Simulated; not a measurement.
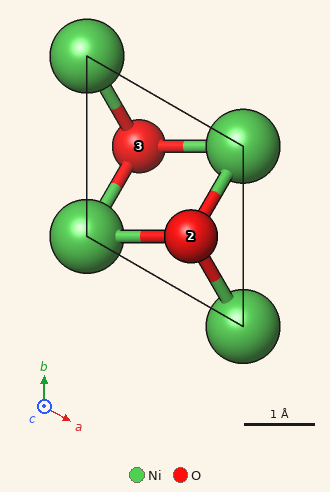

*The input geometry (ball-and-stick view of the cell of the calculation, along the c axis; atoms are numbered from 1 in the order of the input). An atom can appear more than once, as a periodic image.*

Near neighbours in the periodic cell (some may lie outside the picture): Ni has 6 O at 1.74 Å; O has 3 Ni at 1.74 Å.

# Run report: NiO2, single-point calculation

System: NiO2 (P-3m1, 3 atoms in the cell).
Method: DFT, PBE, PAW with the program's default frozen-core files, scalar-relativistic, no spin polarisation.

The structure derives from a Materials Project entry. Its volume is 0.80 times that of the source entry. It belongs to a series of runs on one base structure; here: volume scaled by 0.8, no spin polarisation, PAW files. Figures and captions count atoms from 1; the log counts them from 0 in places.

### Output
```
Engine: dft, aarch64-unknown-linux-gnu
Pseudopotentials: kind: paw
Pseudopotential: Ni, paw, valence charge 18, recommended cutoff 420 eV (normal), Ni.paw
Pseudopotential: O, paw, valence charge 6, recommended cutoff 420 eV (normal), O.paw
Functional definition: PBE
  parameter kappa = 0.804
  parameter beta = 0.06672455060314922
  exchange = pbe_x(kappa = kappa, mu = beta*pi^2/3)
  correlation = pbe_c(beta = beta)
Crystal: 3 atoms, lattice volume = 25.063 Å³
Basis set: ecut = 420 eV, 525 PW (Γ), exchange–correlation on 36×36×60 points (8 copies of the dense FFT grid, shifted against one another)
Bands: 19, of which v1, the nominal top of the filled ones, is band 15 counted from 1 (14 counted from 0)
Symmetry: 12 space group operations
Space group: P-3m1 (ITA 164), of the structure as read, at distance tolerance 2.9e-5 Å
k-points: 50 of 405
Non-local potential: Ni, projectors of the file, l = 0: 3, l = 1: 2, l = 2: 3, l = 3: 1
Non-local potential: O, projectors of the file, l = 0: 2, l = 1: 2, l = 2: 1
PAW form: soft (Blöchl's): semilocal exchange-correlation on the pseudo side does not see the compensation charge
PAW one-centre angular grid: Ni, 590 points (default); XC on 64 Gauss nodes
PAW one-centre angular grid: O, 110 points (default); XC on 64 Gauss nodes
Initial density: superposition of atomic densities (neutral atoms: chi_scale 0, normalization atom), corrected by the library's trained network
Initial wavefunctions: pseudopotential atomic-orbital guess
Functional: x = pbe(κ = 0.804, μ = 0.2195149727645171), c = pbe(β = 0.06672455060314922)
SCF iter   1: F=—  HF=-6970.490460 eV  |F-HF|=—  |Δ(HF+E_count)|=         —  Δρ=2.65e-2  dr2=1.20e-1  ethr=1.77e-3  ⟨swp⟩=6.3  Hψ=4475  notcnv=0
preconditioner: auto → none  [insulator: Δε(μ)=1.481 eV  Ē_g=14.881 eV  σ=0.030 eV  W_gap=1.00  n_scr=8 (ndim 8)  ℏωp=34.8 eV  f_vac=0.154  D(μ)=0.00/eV (n_scr^D=0)  ε∞_Penn≈6.5]
SCF iter   2: F=—  HF=-6970.581834 eV  |F-HF|=—  |Δ(HF+E_count)|=   9.14e-2  Δρ=6.56e-2  dr2=7.65e-1  ethr=4.00e-4  ⟨swp⟩=3.6  Hψ=2373  notcnv=0  recentre
SCF iter   3: F=—  HF=-6970.476219 eV  |F-HF|=—  |Δ(HF+E_count)|=   1.06e-1  Δρ=5.66e-3  dr2=3.99e-3  ethr=4.00e-4  ⟨swp⟩=3.6  Hψ=2093  notcnv=0
SCF iter   4: F=—  HF=-6970.476441 eV  |F-HF|=—  |Δ(HF+E_count)|=   2.22e-4  Δρ=4.47e-4  dr2=1.38e-5  ethr=1.33e-5  ⟨swp⟩=2.3  Hψ=1706  notcnv=0
SCF iter   5: F=—  HF=-6970.476446 eV  |F-HF|=—  |Δ(HF+E_count)|=   5.45e-6  Δρ=1.39e-4  dr2=1.64e-6  ethr=4.61e-8  ⟨swp⟩=2.0  Hψ=1701  notcnv=0
SCF iter   6: F=-6970.476448 eV  HF=-6970.476447 eV  |F-HF|=1.65e-7  |Δ(HF+E_count)|=   1.05e-6  Δρ=3.16e-5  dr2=6.86e-8  ethr=3.33e-10  ⟨swp⟩=8.5  Hψ=7557  notcnv=0
SCF 1 converged in 6 iterations: F = -6970.476448 eV  dr2 = 6.86e-8
  greatest PAW one-centre occupation: 1.000 electrons in one spin orbital (limit 2), on the Ni atom at site 0 (counted from 0), in its partial waves of l = 1
SCF converged after 6 iterations
Free energy (F): -6970.476448 eV
Harris-Foulkes:  -6970.476447 eV  (|F-HF|=1.65e-7)
Internal energy: -6970.476448 eV  (E = F + TS)
E sigma→0 (E₀):  -6970.476448 eV
Fermi energy:    12.048384 eV
--- Per-component energies (eV) ---
  E_band       = -413.153111
  E_kinetic    = 639.211152
  E_local      = -5750.236567  (includes V_loc(G=0)·N_el)
  E_nonlocal   = 722.222792
  E_hartree    = 2424.957036
  E_xc         = -235.597360
  E_vxc        = -302.142960  (∫ρ·V_xc dr)
  E_paw        = -1933.288819  (= ΣΔE_a)
  E_vpaw       = -572.129574  (= ΣTr[D̂ρ^β])
  E_aug_tail   = 0.006215  (compensation charges beyond the density's cutoff)
  E_ewald      = -2837.750896
  E_smearing   = -0.000000  (= −TS)
  E_closure    = 0.000000  (closes the sum)
  Σ components = -6970.476448   (vs F -6970.476448, Δ=0.00e0)
--- Forces (eV/Å), atoms counted from 1 ---
  atom   1  Ni    -0.00000000     0.00000000     0.00000000
  atom   2  O      0.00000000     0.00000000     4.12201333
  atom   3  O     -0.00000000    -0.00000000    -4.12201333
  max |Σ_I F_I| component: 1.85e-17 eV/Å
--- Stress (GPa, compression-positive) ---
       86.413035       0.000000       0.000000
        0.000000      86.413035       0.000000
        0.000000       0.000000      52.933754
  P = ⅓ Tr σ = 75.2533 GPa (752.533 kbar)
--- Band table (eV; the first three rows and the last of 50) ---
  k-point 0: bands = ["-93.6881", "-54.1287", "-54.1287", "-53.8540", "-10.5051", "-6.8810", "3.6207", "4.0202", "4.0202", "8.3289", "8.3289", "9.8548", "9.8548", "10.0877", "10.6919", "14.1947", "14.1947", "20.8086", "23.6071"]
  k-point 1: bands = ["-93.6881", "-54.1286", "-54.1286", "-53.8540", "-10.4519", "-6.9996", "3.9355", "4.0249", "4.0249", "8.3272", "8.3272", "9.3672", "9.8366", "9.8366", "11.0398", "14.2182", "14.2182", "21.3284", "23.6795"]
  k-point 2: bands = ["-93.6881", "-54.1286", "-54.1286", "-53.8540", "-10.3593", "-7.1943", "4.0315", "4.0315", "4.5484", "8.3245", "8.3245", "8.4471", "9.8064", "9.8064", "11.2608", "14.2541", "14.2541", "22.4855", "23.7403"]
  k-point 49: bands = ["-93.6714", "-54.2206", "-54.2206", "-53.8307", "-7.5304", "-7.5304", "3.7795", "3.7795", "5.0066", "6.9683", "6.9683", "7.3683", "8.7699", "10.1720", "10.1720", "13.4030", "13.4030", "25.8722", "28.2959"]
```

### File v_z.tsv
```
# z_ang	v_es[eV]	v_tot[eV]
# format = dft-planar-average/11
# xc	pbe
# density_cutoff_ev	1680
# datasets	Ni=:simpson_from_first_knot:soft	O=:simpson_from_first_knot:soft
# lattice	2.598158931	-0.000000000	0.000000000
# lattice	-1.299079465	2.250071637	0.000000000
# lattice	0.000000000	0.000000000	4.287224877
# sites	3
# site	28	0.000000000	0.000000000	2.143612439
# site	8	1.299079465	0.750023879	3.026947965
# site	8	0.000000000	1.500047758	1.260276912
0.000000	1.808221e1	1.312254e1
0.142907	1.800414e1	1.276243e1
0.285815	1.769752e1	1.162825e1
0.428722	1.716543e1	1.005402e1
0.571630	1.595326e1	7.547085e0
0.714537	1.308350e1	3.162648e0
0.857445	9.557640e0	-1.811317e0
1.000352	6.163955e0	-6.436836e0
1.143260	3.151816e0	-1.041442e1
1.286167	6.498930e-1	-1.367550e1
1.429075	-1.817284e0	-1.667856e1
1.571982	-4.292144e0	-1.947611e1
1.714890	-6.513700e0	-2.179741e1
1.857797	-7.896472e0	-2.315250e1
2.000705	-8.931665e0	-2.412364e1
2.143612	-9.632701e0	-2.480726e1
2.286520	-8.931665e0	-2.412364e1
2.429427	-7.896472e0	-2.315250e1
2.572335	-6.513700e0	-2.179741e1
2.715242	-4.292144e0	-1.947611e1
2.858150	-1.817284e0	-1.667856e1
3.001057	6.498930e-1	-1.367550e1
3.143965	3.151816e0	-1.041442e1
3.286872	6.163955e0	-6.436836e0
3.429780	9.557640e0	-1.811317e0
3.572687	1.308350e1	3.162648e0
3.715595	1.595326e1	7.547085e0
3.858502	1.716543e1	1.005402e1
4.001410	1.769752e1	1.162825e1
4.144317	1.800414e1	1.276243e1
```

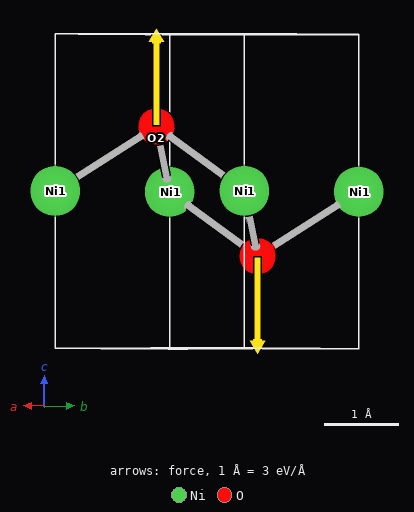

*Forces on the atoms as yellow arrows (ball-and-stick view of the cell of the calculation, seen at an oblique angle; atoms are numbered from 1 in the order of the input).*

The largest act on O2, O3 (4.12 eV/Å). The geometry is not a stationary point of this energy.

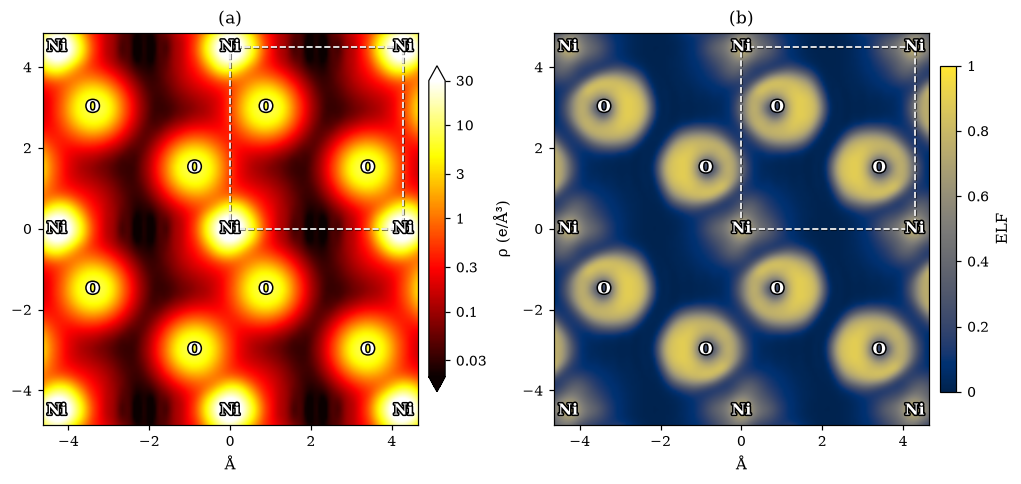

*(a) valence electron density; (b) electron localisation function on the (110) plane of the conventional cell.*

Ni–O (1.74 Å): ρ at the midpoint is about 1.2 e/Å³; the ELF is about 0.30 at the midpoint. Away from the nuclei the density in this plane falls to 0.01 e/Å³ at its lowest. The strong features right at Ni lie inside the PAW spheres (semicore, d or f shells) and say nothing about bonding. The fields are those of the smooth PAW valence density.

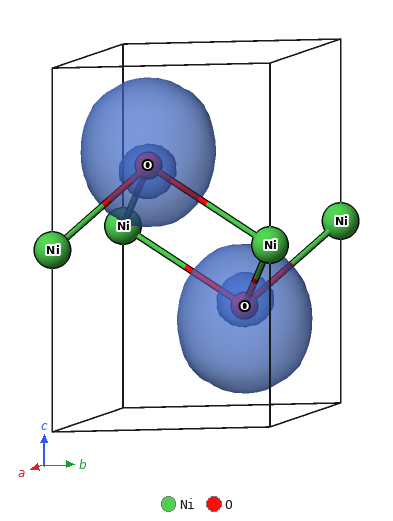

*Isosurface of the electron localisation function at 0.65 (blue), seen slightly off an axis. Only the valence region is drawn (cores and ρ < 0.01 e/Å³ removed). Sticks mark near contacts. The outline is the cell set on symmetry axes.*

Profiles from the grid: Ni–O (1.74 Å): the ELF is about 0.30 at the midpoint.

The run was set up as follows.

### The input
```yaml
crystal:
  lattice:
    - [2.5981589305, 0.0, 0.0]
    - [-1.2990794652, 2.2500716369, 0.0]
    - [0.0, 0.0, 4.2872248775]
  atoms:
    - { symbol: Ni, position: [0.0, 0.0, 0.5] }
    - { symbol: O, position: [0.6666666667, 0.3333333333, 0.706039] }
    - { symbol: O, position: [0.3333333333, 0.6666666667, 0.293961] }
kpoints:
  mp_grid: { grid: [9, 9, 5] }
scf:
  occupations: { method: fermi_dirac, width: 0.03 }
  lower_state_search: "off"
hamiltonian:
  xc: pbe
  pseudopotentials: { kind: paw }
output:
  forces: true
  stress: true
  eigenvalues: true
  write_density: true
  write_potential: true
  elf: true
  volumetric_format: npy
```

Launched with:
```bash
dft run input.yaml --threads 2 --pin off --max-ram 6144MiB --backend cpu --events-out ev --progress --plain --runs-dir out
```

### Summary

| quantity | value |
| --- | --- |
| outcome | converged |
| space group (tolerance 0.01 Å) | P-3m1 (164) |
| electrons treated | 30 |
| free energy | −6970.4764 eV |
| Fermi energy | 12.048 eV |
| gap on the k-point mesh | 1.45 eV |
| pressure | 75.25 GPa |
| largest force (length of the vector) | 4.122 eV/Å |
| hardware | 2 threads of Arm Neoverse V1, 24 GiB of memory available, shared host |
| wall time | 1.2 s (CPU time 2.3 s) |
| peak memory | 0.28 GiB |

### Notes

The cell is under a pressure of 75 GPa at this level, so it is not at its equilibrium volume.
